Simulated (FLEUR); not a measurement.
System: Ge (space group I4_1/amd).

How it was computed, with FLEUR MaX-R8.1 (later development tree): all-electron LAPW DFT, no spin polarisation; energies at scaled volumes of the given cell, shape and fractions fixed, counted from the fit's minimum, third-order Birch-Murnaghan fit. All runs: no spin polarisation.

k mesh 11×11×11; occupations Fermi–Dirac; smearing width 0.05 eV; potentials all electron.

Predict the energy against volume, with one curve for each functional. The cases: PBEsol; r2SCAN; SCAN.

The fitted equilibrium volumes, smallest first, are PBEsol 18.387, SCAN 18.618, r2SCAN 18.669 Å³/atom. The fitted bulk moduli, smallest first, are r2SCAN 76.4, SCAN 77.3, PBEsol 78.5 GPa.

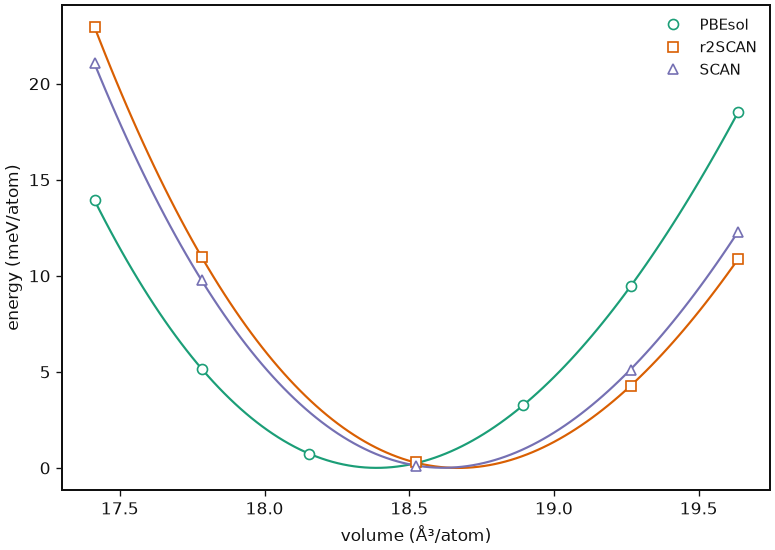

Keep in mind: the atomic fractions, and in a volume scan the shape, are frozen while scaling, which makes layered, chain and framework solids too stiff.
